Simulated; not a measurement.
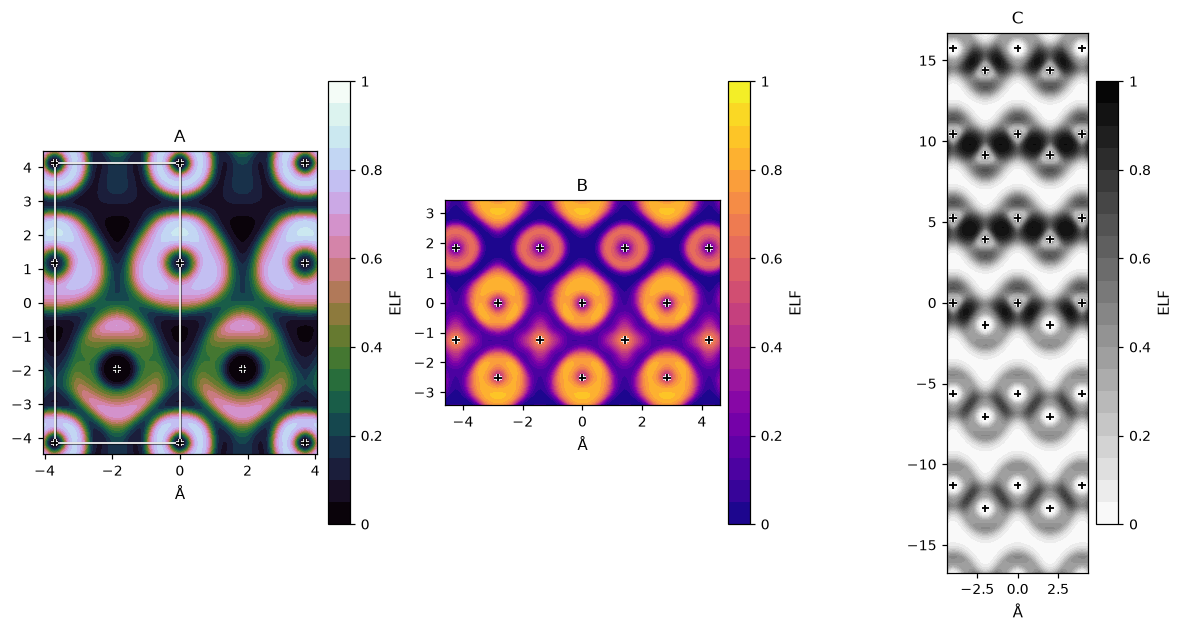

The electron localisation function of 3 systems, each on a plane through atoms (crosses mark nuclei in the plane).

Level of theory: DFT PBEsol, scalar-relativistic, plane waves, PAW.

System 1: NaNiO$_{2}$, the (101̄) plane of the conventional cell. Space group C2/m; spin-polarised.

```cif
data_structure
_symmetry_space_group_name_H-M 'P 1'
_symmetry_Int_Tables_number 1
_cell_length_a 5.3603
_cell_length_b 2.8288
_cell_length_c 5.5194
_cell_angle_alpha 90.000
_cell_angle_beta 110.853
_cell_angle_gamma 90.000
_cell_volume 78.21
loop_
_atom_site_label
_atom_site_type_symbol
_atom_site_fract_x
_atom_site_fract_y
_atom_site_fract_z
_atom_site_occupancy
Na1 Na 0.00000 0.50000 0.50000 1
Na2 Na 0.50000 0.00000 0.50000 1
Ni1 Ni 0.00000 0.00000 0.00000 1
Ni2 Ni 0.50000 0.50000 0.00000 1
O1 O 0.28705 0.00000 0.80649 1
O2 O 0.78705 0.50000 0.80649 1
O3 O 0.21295 0.50000 0.19351 1
O4 O 0.71295 0.00000 0.19351 1
```

System 2: ZrGeSe, the (100) plane of the conventional cell. Space group P4/nmm.

```xyz
6
Lattice="3.7060 0.0000 0.0000 0.0000 3.7060 0.0000 0.0000 0.0000 8.2710" Properties=species:S:1:pos:R:3 pbc="T T T"
Zr    0.0000    1.8530    2.1774
Zr    1.8530    0.0000    6.0936
Ge    0.0000    0.0000    0.0000
Ge    1.8530    1.8530    0.0000
Se    0.0000    1.8530    5.1303
Se    1.8530    0.0000    3.1407
```

System 3: SiGe (interface cell), the (100) plane of the calculation cell. 

Q: Which map belongs to which system?

A: Panel A is system 2, ZrGeSe: the plane holds Zr, Ge and Se. Zr–Ge (2.86 Å): the ELF peaks at about 0.60 in the valence shell of Ge, 1.2 Å from its nucleus, and is about 0.40 at the midpoint. Panel B is system 1, NaNiO$_{2}$: the plane holds Na, Ni and O. Ni–O (1.89 Å): the ELF peaks at about 0.80 in the valence shell of O, 0.6 Å from its nucleus, and is about 0.25 at the midpoint; no shared electron pair shows on this line. Panel C is system 3, SiGe: the plane holds Si and Ge. Si–Si (2.39 Å): the ELF peaks at about 0.95 between the atoms, as expected for localised, covalent bonding.

Wall time of the runs: PBEsol relaxation (6 atoms), 31 s on 8 threads of Arm Neoverse V1; PBEsol cell relaxation (2 runs, 4 to 24 atoms), 79 s to 4.3 min each on 2 to 4 threads of Arm Neoverse V2. Launch command of the longest: `dft run input.yaml --threads 4 --pin off --max-ram 11264MiB --backend cpu --events-out ev --progress --plain --runs-dir out`. Each time covers all that its run computed. The hosts were shared with other jobs. The program was a development build.
